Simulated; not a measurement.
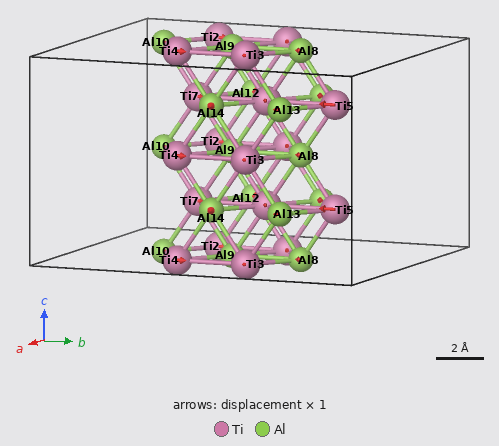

A relaxation of a wire of composition TiAl. The starting structure is drawn; red arrows show the displacements (the part carried along by the change of the cell is left out), at their true length.

The picture is a ball-and-stick view of the 2 repeat of the cell, with the vacuum cut short, seen slightly off an axis.

Case: wire along [1 1 0], 14 atoms a period.

Theory: DFT PBE, scalar-relativistic, plane waves, PAW. (plane-wave cutoff 420 eV; k-point mesh 1 × 1 × 12; occupations gaussian; smearing width 0.05 eV; no spin polarisation; cell relaxed at fixed a, b, alpha, beta, gamma; force threshold 0.02 eV/Å; at most 45 steps)

**Atoms of which element are displaced furthest, and by how much?**

Titanium: up to 0.77 Å, against 0.52 Å for aluminium.

**What happened in the run?**

After 9 accepted moves (11 points after the start) the energy has fallen by 1.178 eV per cell of the calculation. Largest force component: 1.6 eV/Å at the start, 0.0038 eV/Å at the end. The line search rejected the trial step at point 7 of the run, counted from 0. The SCF was repeated once at an unchanged geometry on a basis and grid sized afresh for the cell, which shifted the energy by 2.6 meV per cell of the calculation at most. The largest move relative to the centre of the atoms is that of a Ti atom, 0.77 Å. Largest moves by element: Ti 0.77 Å, Al 0.52 Å. Along the periodic axis the drawn cell goes c 9.012 → 9.340 Å (+3.6 %). Among the contacts that change: Ti–Ti 3.186 → 2.596 Å, Ti–Ti 3.186 → 2.622 Å, Ti–Ti 3.186 → 2.743 Å, Al–Al 3.186 → 2.761 Å. Among the angles between lasting bonds that change: Al–Ti–Al 109.5° → 129.5°, Ti–Al–Ti 109.5° → 129.5°, Ti–Al–Ti 180.0° → 163.9°. The run took 100 s on 4 threads of Intel(R) Xeon(R) 6975P-C (Granite Rapids) (shared host), peak memory 2 GiB.

Limits of the set-up: the k-point mesh may be coarse for a cell with partly filled bands.
